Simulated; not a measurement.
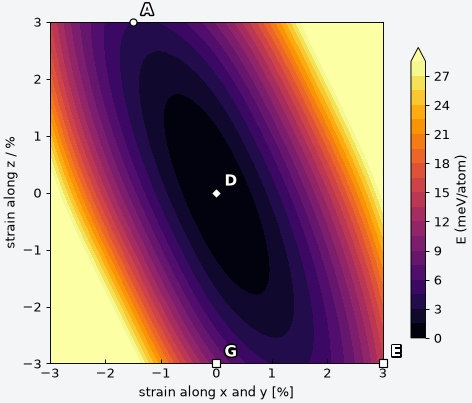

SiO₂ (P6_422, No. 181; 9 atoms in the cell). The cell is strained homogeneously, by one strain along x and y and another along z, with fractional coordinates fixed (x along [1 0 0], z along [0 0 1] of the conventional cell). The first coordinate is: strain along x and y; the second: strain along z. Grid: 5 × 5 points. Energies are in meV/atom, from the lowest grid point. The calculation used DFT r2SCAN, scalar-relativistic, plane waves, PAW. Settings: cutoff 500 eV, k-mesh 6×6×4 in the order of the run's cell vectors, gaussian smearing 0.05 eV, no spin polarisation.

In the figure: filled contours, one colour for all values above the top of the scale, lettered points. Between grid points the surface is interpolated.

Rank the lettered points by energy, lowest first.

D (0.0 meV/atom), A (4.4 meV/atom), G (9.3 meV/atom), E (14.5 meV/atom).
